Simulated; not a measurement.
Consider this structure.

```xyz
2
Lattice="3.1110 0.0000 0.0000 -1.5555 2.6942 0.0000 0.0000 0.0000 5.0930" Properties=species:S:1:pos:R:3 pbc="T T T"
Li   -0.0433    1.8211    1.2732
Li    1.5122    0.8731    3.8197
```

**Work out the structure from the coordinates.**

The element is lithium. Strictly the space group is Cmcm (No. 63, within 0.01 Å). It is a distorted form of a primitive hexagonal structure, space group P6_3/mmc (No. 194) within 0.25 Å: hexagonal close-packed (Mg type). The cell holds two atoms.

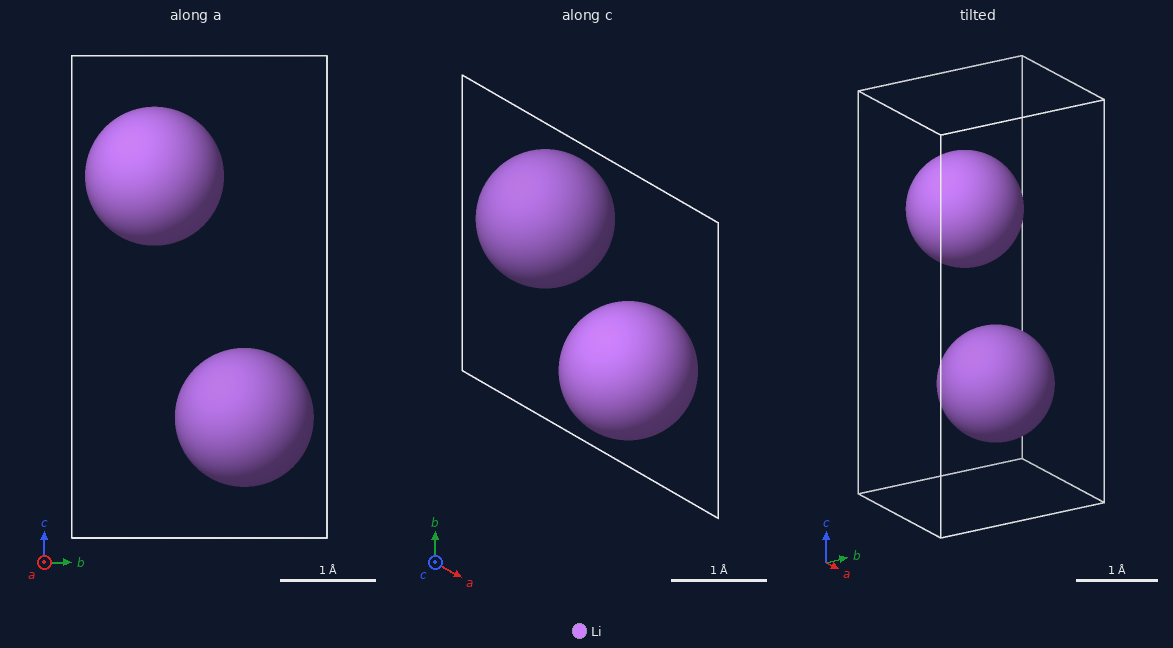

Structure drawing (spheres-only), viewed along the a axis, along the c axis and slightly off an axis. One unit cell is framed, with atoms on its boundary repeated. Colours: lithium purple.

The starting point was a measured structure from the Crystallography Open Database. Earlier steps of the study may have refined or changed the cell and positions. The program was used for an electronic-structure calculation on it.

Run time: the BLYP single point behind this (2 atoms in its input) took 2.2 s on one thread (processor not recorded). Launch command: `dft run input.yaml --threads 1 --pin off --max-ram 1331MiB --backend cpu --events-out ev --progress --plain --runs-dir out`. The program was a development build.
